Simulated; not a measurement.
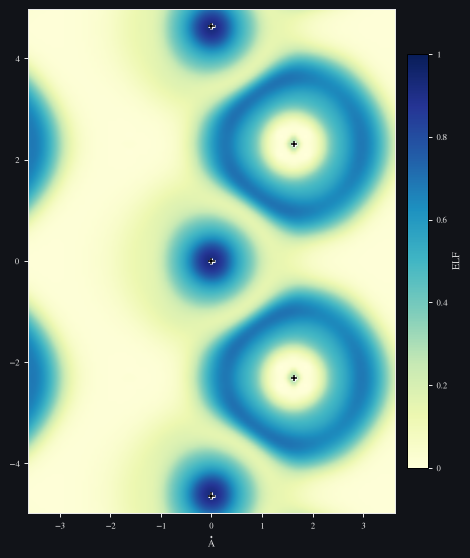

The ELF on a plane through atoms (crosses mark nuclei in the plane).

Method: DFT r2SCAN, scalar-relativistic, plane waves, PAW.

Candidates:
A. Al3GaN4, a = 4.40 Å, b = 4.40 Å, c = 4.40 Å, α = 90.00°, β = 90.00°, γ = 90.00°. Space group P-43m; a cell that goes back to a database of computed crystals (as listed there, or changed since), not necessarily the ambient phase.
B. CdTe, a = 6.56 Å, b = 6.56 Å, c = 6.56 Å, α = 90.00°, β = 90.00°, γ = 90.00°. Space group F-43m.
C. ZnS, a = 3.82 Å, b = 3.82 Å, c = 9.38 Å, α = 88.83°, β = 87.66°, γ = 60.00°. Space group P1; not relaxed (largest force 0.3 eV/Å).

**Which candidate gave the map?**

Candidate B: CdTe on the (101) plane of the conventional cell, which holds Cd and Te. Cd–Te (2.84 Å): the ELF peaks at about 0.70 in the valence shell of Te, 1.2 Å from its nucleus, and is about 0.50 at the midpoint.

Timing: 3 timed runs behind this (inputs of 4 to 8 atoms) took 19 to 42 s of wall time each, on 2 threads of Arm Neoverse V2 or Intel Xeon Platinum 8259CL (Skylake/Cascade Lake). The hosts were shared with other jobs. The program was a development build.
